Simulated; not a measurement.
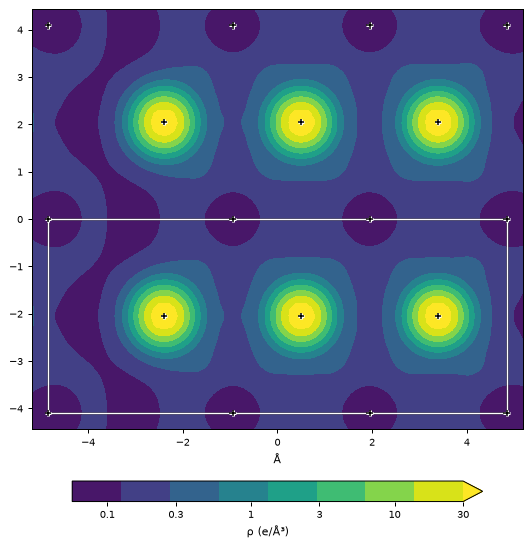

The valence charge density (pseudo) on a plane through atoms (crosses mark nuclei in the plane).

All numbers below come from DFT PBE, scalar-relativistic, plane waves, PAW.

Candidates:
A. AlNi, a = 2.89 Å, b = 2.89 Å, c = 9.68 Å, α = 90.00°, β = 90.00°, γ = 90.00°. Space group P4mm; not relaxed (largest force 1.1 eV/Å); computed pressure about −7 GPa in this cell; computed without spin polarisation.
B. ZrO2, a = 3.62 Å, b = 3.62 Å, c = 10.56 Å, α = 90.00°, β = 90.00°, γ = 90.00°. Space group P4₂/nmc.
C. SiC, a = 3.08 Å, b = 3.08 Å, c = 10.07 Å, α = 90.00°, β = 90.00°, γ = 120.00°. Space group P6₃mc; a cell that goes back to a database of computed crystals (as listed there, or changed since), not necessarily the ambient phase; computed pressure about 4 GPa in this cell.

### Which system is this?

Candidate A: AlNi on the (110) plane of the conventional cell, which holds Al and Ni. Al–Ni (2.51 Å): the density is about 0.29 e/Å³ at the midpoint.

Time and hardware: 3 timed runs behind this (PBE single point; inputs of 6 to 12 atoms) took 3.2 to 40 s of wall time each, on 2 threads of Arm Neoverse V2 or Intel Xeon 6975P-C (Granite Rapids). The hosts were shared with other jobs. The program was a development build.
